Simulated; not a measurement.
# Hf$_{26}$N$_{27}$: single-point calculation (part 1 of 2)

The run: single-point calculation of Hf$_{26}$N$_{27}$ (defect cell, 53 atoms in the cell). Method and program: DFT PBE, scalar-relativistic, plane waves, PAW, spin-polarised.

The structure derives from an entry of the Crystallography Open Database.

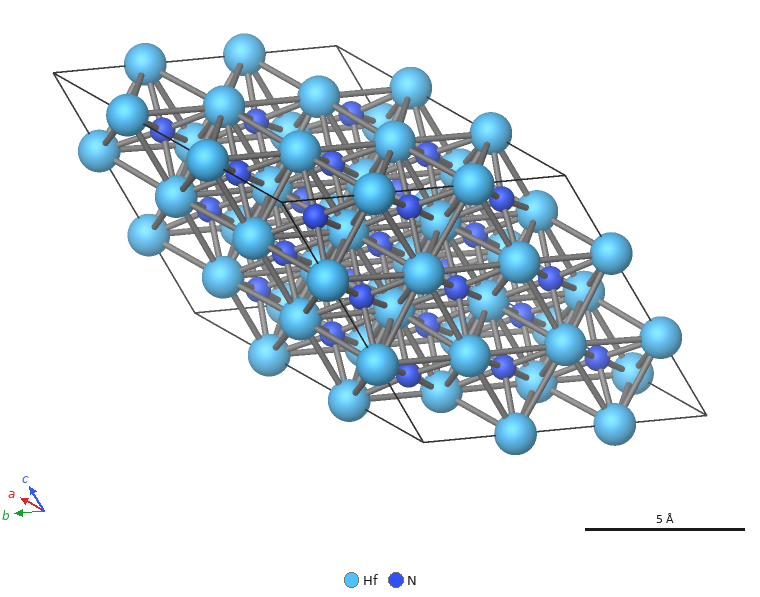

**Figure 1.** The input geometry (ball-and-stick view of the cell of the calculation, seen at an oblique angle). An atom can appear more than once, as a periodic image.

## Results in brief

| quantity | value |
| --- | --- |
| outcome | converged |
| electrons treated | 811 |
| free energy | −419212.4171 eV |
| Fermi energy | 22.941 eV |
| gap on the k-point mesh | none (metallic) |
| net moment of the cell | 0.00 μB |
| integrated absolute moment | 0.00 μB |
| largest force (length of the vector) | 0.013 eV/Å |
| hardware | 8 threads of AMD EPYC (Zen 5), 32 GiB of memory available, shared host |
| wall time | 79 s (CPU time 10 min) |
| peak memory | 11 GiB |

## Notes

Warnings of the run: starting moments were lost or changed. Spin–orbit coupling is left out, which matters for Hf.

## Input
```yaml
crystal:
  lattice:
    - [0.0, 6.768, 6.768]
    - [6.768, 0.0, 6.768]
    - [6.768, 6.768, 0.0]
  atoms:
    - { symbol: Hf, position: [1.01358e-05, 0.0003032717, 0.3241917116] }
    - { symbol: Hf, position: [-3.2692e-05, 0.0002868771, 0.6744074065] }
    - { symbol: Hf, position: [1.82369e-05, 0.3251758131, -0.0006392118] }
    - { symbol: Hf, position: [-0.002550393, 0.3344794156, 0.3334787762] }
    - { symbol: Hf, position: [-3.99017e-05, 0.3252087466, 0.6744458532] }
    - { symbol: Hf, position: [-6.53216e-05, 0.6754324743, -0.0006984009] }
    - { symbol: Hf, position: [-8.68802e-05, 0.6754228312, 0.3242638825] }
    - { symbol: Hf, position: [0.0024699047, 0.666117014, 0.6651807586] }
    - { symbol: Hf, position: [0.3248694051, 0.0003425297, -0.0006333615] }
    - { symbol: Hf, position: [0.334133388, -0.002236482, 0.3334774577] }
    - { symbol: Hf, position: [0.3248585073, 0.0002868552, 0.6744490792] }
    - { symbol: Hf, position: [0.3341347223, 0.3344297847, -0.0032168796] }
    - { symbol: Hf, position: [0.3341471677, 0.3344643006, 0.3335596014] }
    - { symbol: Hf, position: [0.3371911332, 0.3375682743, 0.6620856921] }
    - { symbol: Hf, position: [0.3248170317, 0.675422283, -0.0006507201] }
    - { symbol: Hf, position: [0.337218381, 0.6630677291, 0.3365724133] }
    - { symbol: Hf, position: [0.3372448708, 0.6630501821, 0.6620767726] }
    - { symbol: Hf, position: [0.6750616606, 0.000300154, -0.0006643639] }
    - { symbol: Hf, position: [0.6750810472, 0.000292441, 0.3242130179] }
    - { symbol: Hf, position: [0.6658018299, 0.0028003311, 0.6651900009] }
    - { symbol: Hf, position: [0.6751002255, 0.3252067025, -0.0006919066] }
    - { symbol: Hf, position: [0.6627298445, 0.3375538251, 0.3365546055] }
    - { symbol: Hf, position: [0.6627066878, 0.337582002, 0.6620862686] }
    - { symbol: Hf, position: [0.665806905, 0.666150579, 0.0018541815] }
    - { symbol: Hf, position: [0.6627082077, 0.6630632844, 0.3366010949] }
    - { symbol: Hf, position: [0.6658020066, 0.666119039, 0.6650990219] }
    - { symbol: "N", position: [0.1672643435, 0.1676037956, 0.1666652716] }
    - { symbol: "N", position: [0.1672877551, 0.1675949755, 0.4974491269] }
    - { symbol: "N", position: [0.1712052527, 0.1715039103, 0.8280570702], spin: 0.2 }
    - { symbol: "N", position: [0.1672909616, 0.4984370279, 0.1666043494] }
    - { symbol: "N", position: [0.1637437923, 0.5003104133, 0.4992898351] }
    - { symbol: "N", position: [0.163767507, 0.5003168813, 0.8355561571] }
    - { symbol: "N", position: [0.1712054631, 0.8290293097, 0.1704977984], spin: 0.2 }
    - { symbol: "N", position: [0.1637709854, 0.8365036663, 0.499338051] }
    - { symbol: "N", position: [0.1712316614, 0.8290632826, 0.8281225166], spin: 0.2 }
    - { symbol: "N", position: [0.4980817031, 0.1676420135, 0.1666270204] }
    - { symbol: "N", position: [0.4999700324, 0.1640625356, 0.4993254327] }
    - { symbol: "N", position: [0.4999799991, 0.1641003421, 0.8355321316] }
    - { symbol: "N", position: [0.4999446853, 0.5002949817, 0.1630849908] }
    - { symbol: "N", position: [0.4999852327, 0.5002561167, 0.4992983929] }
    - { symbol: "N", position: [0.4999314801, 0.5002925681, 0.8356352149] }
    - { symbol: "N", position: [0.499976302, 0.8365254402, 0.1631168023] }
    - { symbol: "N", position: [0.4999319423, 0.8366033714, 0.4993136455] }
    - { symbol: "N", position: [0.5018246763, 0.8329715943, 0.8320430035] }
    - { symbol: "N", position: [0.8287041061, 0.1715070887, 0.1705175472], spin: 0.2 }
    - { symbol: "N", position: [0.8361621378, 0.1641335861, 0.4993141192] }
    - { symbol: "N", position: [0.828740949, 0.171536589, 0.8281197329], spin: 0.2 }
    - { symbol: "N", position: [0.8361809442, 0.500295576, 0.163137105] }
    - { symbol: "N", position: [0.8362499301, 0.5002571939, 0.4993171321] }
    - { symbol: "N", position: [0.8326499464, 0.5021817122, 0.8320466952] }
    - { symbol: "N", position: [0.8287602559, 0.8290755954, 0.17055529], spin: 0.2 }
    - { symbol: "N", position: [0.8326484562, 0.8330224343, 0.5012187997] }
    - { symbol: "N", position: [0.832674211, 0.8330196012, 0.8320296796] }
magnetization:
  spin_polarized: true
basis:
  ecutwfc: 420
  fft_grid_basis: typed
kpoints:
  mp_grid: { grid: [2, 2, 2] }
hamiltonian:
  xc: pbe
  pseudopotentials: { kind: paw }
scf:
  occupations: { method: gaussian, width: 0.05 }
output:
  forces: true
  stress: false
  eigenvalues: true
  bader: true
  write_density: true
  volumetric_format: npy
  populations: true
```

Launched with:
```bash
dft run input.yaml --threads 8 --pin off --max-ram 16384MiB --backend cpu --events-out ev --progress --plain --runs-dir out
```

## What the program printed
```
Engine: dft, x86_64-unknown-linux-gnu
Pseudopotentials: kind: paw
Pseudopotential: Hf, paw, valence charge 26, recommended cutoff 420 eV (normal), Hf.paw
Pseudopotential: N, paw, valence charge 5, recommended cutoff 420 eV (normal), N.paw
Functional definition: PBE
  parameter kappa = 0.804
  parameter beta = 0.06672455060314922
  exchange = pbe_x(kappa = kappa, mu = beta*pi^2/3)
  correlation = pbe_c(beta = beta)
Crystal: 53 atoms, lattice volume = 620.028 Å³
Basis set: ecut = 420 eV, 12039 PW (Γ), exchange–correlation on 128×128×128 points (8 copies of the dense FFT grid, shifted against one another)
Bands: 488, of which v1, the nominal top of the filled ones, is band 406 counted from 1 (405 counted from 0)
Symmetry: 1 space group operations
Space group: P1 (ITA 1), of the structure as read, at distance tolerance 8.5e-5 Å
Magnetic group: BNS 1.1 (UNI 1), of the structure as read, at distance tolerance 8.5e-5 Å
k-points: 8
Non-local potential: Hf, projectors of the file, l = 0: 3, l = 1: 2, l = 2: 2, l = 3: 3
Non-local potential: N, projectors of the file, l = 0: 2, l = 1: 2, l = 2: 1
PAW form: soft (Blöchl's): semilocal exchange-correlation on the pseudo side does not see the compensation charge
PAW one-centre angular grid: Hf, 590 points (default); XC on 64 Gauss nodes
PAW one-centre angular grid: N, 110 points (default); XC on 64 Gauss nodes
Initial density: superposition of atomic densities (chi_scale 0.1, normalization cell, long waves kept (reshape's long-wave potential 0.14 eV rms))
Starting moments: Σ|m| = 1.2 μB on 6 of 53 sites
Initial wavefunctions: pseudopotential atomic-orbital guess
Functional: x = pbe(κ = 0.804, μ = 0.2195149727645171), c = pbe(β = 0.06672455060314922)
iter 1 solved again at ethr=3.09e-3 eV; its pass at ethr=3.10e-3 eV (dr2=2.51e1 eV) is discarded
SCF iter   1: F=—  HF=-419198.843278 eV  |F-HF|=—  |Δ(HF+E_count)|=         —  Δρ=2.86e-2 (↑2.86e-2 ↓2.59e-2)  dr2=2.51e1  dr2_m=1.05e-1  M=0.012 μB ∫|m|=0.164 μB  β_m=0.30  ethr=3.09e-3  ⟨swp⟩=2.5  Hψ=32883  notcnv=0
Mixer restart at iter 1: flushing history
preconditioner: auto → Kerker (q_TF=auto, 2.853 Å⁻¹)  [metal: Δε(μ)=0.033 eV  Ē_g=18.074 eV  σ=0.050 eV  W_gap=0.36  n_scr=258 (ndim 8)  ℏωp=41.1 eV  f_vac=0.005  D(μ)=21.94/eV (n_scr^D=168)]
spin=Collinear: Kerker preconditioning applied to the charge; magnetization (m = ρ↑ − ρ↓) channel mixes plain (no charge-response kernel on spin).
SCF iter   2: F=—  HF=-419201.094761 eV  |F-HF|=—  |Δ(HF+E_count)|=    2.25e0  Δρ=1.97e-2 (↑1.97e-2 ↓1.89e-2)  dr2=1.22e1  dr2_m=5.55e-2  M=0.012 μB ∫|m|=0.126 μB  β_m=0.57  ethr=3.09e-3  ⟨swp⟩=2.0  Hψ=8739  notcnv=0
preconditioner: auto → Resta (q_TF=auto, 2.853 Å⁻¹)  ε∞=6.2  [insulator: Δε(μ)=0.061 eV  Ē_g=18.040 eV  σ=0.050 eV  W_gap=0.50  n_scr=258 (ndim 8)  ℏωp=41.1 eV  f_vac=0.005  D(μ)=18.01/eV (n_scr^D=136)  ε∞_Penn≈6.2]
spin=Collinear: Resta preconditioning applied to the charge; magnetization (m = ρ↑ − ρ↓) channel mixes plain (no charge-response kernel on spin).
SCF iter   3: F=—  HF=-419211.335924 eV  |F-HF|=—  |Δ(HF+E_count)|=    1.02e1  Δρ=7.26e-3 (↑6.68e-3 ↓7.26e-3)  dr2=1.27e0  dr2_m=2.22e-3  M=0.006 μB ∫|m|=0.047 μB  β_m=0.76  ethr=1.51e-3  ⟨swp⟩=2.0  Hψ=9419  notcnv=0  defer=1194
SCF iter   4: F=—  HF=-419212.464896 eV  |F-HF|=—  |Δ(HF+E_count)|=    1.13e0  Δρ=3.05e-3 (↑3.05e-3 ↓3.01e-3)  dr2=2.31e-1  dr2_m=7.46e-5  M=0.002 μB ∫|m|=0.016 μB  β_m=0.74  ethr=1.57e-4  ⟨swp⟩=2.5  Hψ=12737  notcnv=0  defer=1196
SCF iter   5: F=—  HF=-419212.390026 eV  |F-HF|=—  |Δ(HF+E_count)|=   7.49e-2  Δρ=1.37e-3 (↑1.37e-3 ↓1.36e-3)  dr2=4.84e-2  dr2_m=1.88e-6  M=0.001 μB ∫|m|=0.005 μB  β_m=0.71  ethr=2.85e-5  ⟨swp⟩=2.0  Hψ=15392  notcnv=0  defer=1196
SCF iter   6: F=—  HF=-419212.400733 eV  |F-HF|=—  |Δ(HF+E_count)|=   1.07e-2  Δρ=7.09e-4 (↑6.88e-4 ↓7.09e-4)  dr2=1.95e-2  dr2_m=4.16e-6  M=0.000 μB ∫|m|=0.002 μB  β_m=0.71  ethr=5.97e-6  ⟨swp⟩=2.6  Hψ=14012  notcnv=0  defer=1196
SCF iter   7: F=—  HF=-419212.412942 eV  |F-HF|=—  |Δ(HF+E_count)|=   1.22e-2  Δρ=3.18e-4 (↑3.03e-4 ↓3.18e-4)  dr2=6.09e-3  dr2_m=1.85e-6  M=0.000 μB ∫|m|=0.001 μB  β_m=0.85  ethr=2.40e-6  ⟨swp⟩=2.0  Hψ=12362  notcnv=0  defer=1196
SCF iter   8: F=—  HF=-419212.416249 eV  |F-HF|=—  |Δ(HF+E_count)|=   3.31e-3  Δρ=1.81e-4 (↑1.81e-4 ↓1.81e-4)  dr2=1.57e-3  dr2_m=1.53e-7  M=0.000 μB ∫|m|=0.001 μB  β_m=0.85  ethr=7.50e-7  ⟨swp⟩=3.0  Hψ=14334  notcnv=0  defer=1196
SCF iter   9: F=—  HF=-419212.416519 eV  |F-HF|=—  |Δ(HF+E_count)|=   2.70e-4  Δρ=8.82e-5 (↑8.68e-5 ↓8.82e-5)  dr2=2.08e-4  dr2_m=1.46e-8  M=-0.000 μB ∫|m|=0.000 μB  β_m=0.78  ethr=1.93e-7  ⟨swp⟩=3.0  Hψ=16158  notcnv=0  defer=1196
SCF iter  10: F=—  HF=-419212.416712 eV  |F-HF|=—  |Δ(HF+E_count)|=   1.93e-4  Δρ=2.70e-5 (↑2.70e-5 ↓2.70e-5)  dr2=3.29e-5  dr2_m=1.89e-9  M=-0.000 μB ∫|m|=0.000 μB  β_m=0.75  ethr=2.56e-8  ⟨swp⟩=3.2  Hψ=15477  notcnv=0  defer=1196
SCF iter  11: F=—  HF=-419212.417096 eV  |F-HF|=—  |Δ(HF+E_count)|=   3.84e-4  Δρ=1.77e-5 (↑1.76e-5 ↓1.77e-5)  dr2=9.08e-6  dr2_m=1.25e-9  M=-0.000 μB ∫|m|=0.000 μB  β_m=0.72  ethr=4.05e-9  ⟨swp⟩=2.4  Hψ=14384  notcnv=0  defer=1196
SCF iter  12: F=—  HF=-419212.417102 eV  |F-HF|=—  |Δ(HF+E_count)|=   6.34e-6  Δρ=8.17e-6 (↑8.14e-6 ↓8.17e-6)  dr2=1.62e-6  dr2_m=3.27e-10  M=-0.000 μB ∫|m|=0.000 μB  β_m=0.86  ethr=1.12e-9  ⟨swp⟩=3.0  Hψ=13992  notcnv=0  defer=1196
SCF iter  13: F=—  HF=-419212.417106 eV  |F-HF|=—  |Δ(HF+E_count)|=   3.47e-6  Δρ=3.81e-6 (↑3.81e-6 ↓3.80e-6)  dr2=4.71e-7  dr2_m=3.60e-11  M=-0.000 μB ∫|m|=0.000 μB  β_m=0.77  ethr=2.00e-10  ⟨swp⟩=3.0  Hψ=14380  notcnv=0  defer=1196
SCF iter  14: F=-419212.417106 eV  HF=-419212.417106 eV  |F-HF|=2.60e-8  |Δ(HF+E_count)|=   3.70e-7  Δρ=1.15e-6 (↑1.14e-6 ↓1.15e-6)  dr2=3.26e-8  dr2_m=2.27e-12  M=-0.000 μB ∫|m|=0.000 μB  ethr=1.23e-11  ⟨swp⟩=11.9  Hψ=47621  notcnv=0
SCF 1 converged in 14 iterations: F = -419212.417106 eV  dr2 = 3.26e-8
  greatest PAW one-centre occupation: 0.998 electrons in one spin orbital (limit 2), on the Hf atom at site 12 (counted from 0), in its partial waves of l = 0
```

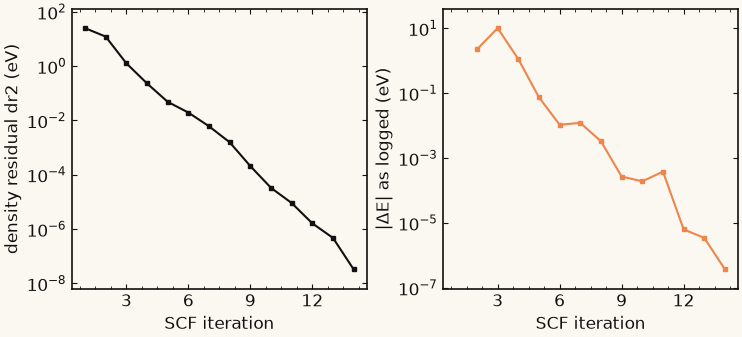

**Figure 2.** Convergence of the self-consistent field: density residual dr2 and size of the energy change against the SCF iteration. The residual falls at every step.

```
WARN: the starting moments were not kept: the SCF closed with an absolute magnetisation of 1.1e-5 μB, where they sum to 1.2 μB in size (6 sites). That is at most 0.1 of that sum. Measured as dr2_m measures the in/out step, that magnetisation stands 1.4e-12 eV from none, at or under the dr2_threshold of 1.0e-7 eV: it is no larger than a step whose dr2_m would equal this threshold. The system may hold no moment; this SCF shows only that its start led to no more than that. To try another start: raise the starting moments (crystal.atoms[].spin, magnetization.per_species, magnetization.initial_magnetization, or on a non-collinear deck that types none of these the spinor_matrix: blocks that start its atoms; where the total moment is fixed, keep their sum and leave initial_magnetization as it is; typed ones take the place of any that the run laid by itself, positive ones on a crystal's lanthanoids without a Hubbard term where scf.initial_density.shell_occupations: [] is typed) or, if the notice of its spin-set hold's release reads "site moments contracting" or "site moments show no strong build", lengthen the hold (scf.mixing.spin_hold: { on: { confirm: 4 } }). Each may lead to a state that holds a moment. A second SCF, from the converged charge density, with the starting moments and any scf.initial_density.shell_occupations laid on it anew, would have followed, and was not run: the deck does not ask for one (magnetization.retry_lost_moments is false, the default). To let it run, set magnetization.retry_lost_moments: true and run the deck again, where that key's refused combinations let it; where memory then withholds it, that run's warning says so.
SCF converged after 14 iterations
Magnetization: -0.0000 μB (405.5000 up, 405.5000 down)
Absolute magnetization: 0.0000 μB (∫|ρ↑−ρ↓|, with the PAW one-centre terms)
Spin contamination: 0.0000 ħ² per cell (⟨S²⟩ above its minimum at these occupations)
Per-site moments (μB) at R_I (Å): [(2.895325447942911e-8, 0.908560097795783), (2.9352759865331235e-8, 0.9085456969566449), (2.0207089542673845e-8, 0.9085837800314855), (-2.3140475081309635e-7, 0.9259629754967635), (1.5617654288054902e-8, 0.9082551126043364), (1.957068838250804e-8, 0.9083664831366702), (1.4830779240589441e-8, 0.9082632173108239), (-2.2562106398902372e-7, 0.9261380888929148), (1.8711333179924556e-8, 0.9085758329416815), (-2.3146182230989246e-7, 0.9259325074389229), (1.8700377538718248e-8, 0.9081712943339643), (-2.2314250411153603e-7, 0.925879741558146), (-2.2570571615188632e-7, 0.9258741968600139), (-6.088646766446617e-9, 0.908680528017258), (3.1274555119261334e-9, 0.9079734909559458), (-6.857621188573697e-9, 0.9087109264635936), (-9.450649556765584e-9, 0.908933170792672), (1.9719222034696998e-8, 0.9084199774891096), (1.7506890347156325e-8, 0.9081998844470489), (-2.272454672065262e-7, 0.9260505812339134), (2.9445544980747362e-9, 0.9081305541753543), (-8.741330688285731e-9, 0.9085803710370516), (-6.245009089601895e-9, 0.9087570148361731), (-2.1748855337023706e-7, 0.9260402544718193), (-7.093429825235346e-9, 0.9088151069799713), (-2.1891703097158848e-7, 0.9260631250307509), (4.4409500661564864e-8, 0.931646546367367), (5.555827627472648e-8, 0.9317779190761161), (-2.7509591749775153e-7, 0.9081712943339643), (6.98873223825458e-8, 0.9319723429028048), (-3.756910253731675e-8, 0.9258741968600139), (-3.623862848589585e-8, 0.9259205258220747), (-2.8823215903217114e-7, 0.9079734909559458), (-3.285377883792584e-8, 0.925997397827254), (-2.9451044751733335e-7, 0.9081386151485901), (6.88661818409136e-8, 0.9318493081971656), (-3.567205787194082e-8, 0.9259080419813791), (-3.463189901531919e-8, 0.925879741558146), (-3.8745918142213995e-8, 0.9260224415002782), (7.075279817037648e-8, 0.9085803710370516), (-3.9689228754150496e-8, 0.9261116120305232), (-3.599326300364862e-8, 0.9259325074389229), (-3.7980096535764834e-8, 0.9260404486595059), (6.567710393954087e-8, 0.9319555219795808), (-2.9309574252351746e-7, 0.9081305541753543), (-3.2457302571374546e-8, 0.926026519423601), (-2.904416520728164e-7, 0.9082620420780021), (-3.656209796708664e-8, 0.9259629754967635), (-3.7298678143185313e-8, 0.9259847055325412), (6.456183141990164e-8, 0.9318503501264408), (-2.7800369880562065e-7, 0.9082632173108239), (5.2636701044834854e-8, 0.9318312475360235), (4.0978261637975765e-8, 0.931728888815771)]
Free energy (F): -419212.417106 eV
Harris-Foulkes:  -419212.417106 eV  (|F-HF|=2.60e-8)
Internal energy: -419212.398456 eV  (E = F + TS)
E sigma→0 (E₀):  -419212.407781 eV
Entropy (-TS):   -0.018650 eV (-0.352 meV/atom)
Fermi energy:    22.941186 eV
--- Per-component energies (eV) ---
  E_band       = 4175.089886
  E_kinetic    = 14606.321387
  E_local      = -127920.791797  (includes V_loc(G=0)·N_el)
  E_nonlocal   = -31110.185951
  E_hartree    = 60577.547395
  E_xc         = -9464.953470
  E_vxc        = -9044.490035  (∫ρ·V_xc dr)
  E_paw        = -183553.775821  (= ΣΔE_a)
  E_vpaw       = 36489.139447  (= ΣTr[D̂ρ^β])
  E_aug_tail   = 0.002564  (compensation charges beyond the density's cutoff)
  E_ewald      = -142346.562762
  E_smearing   = -0.018650  (= −TS)
  E_closure    = 0.000000  (closes the sum)
  Σ components = -419212.417106   (vs F -419212.417106, Δ=0.00e0)
```
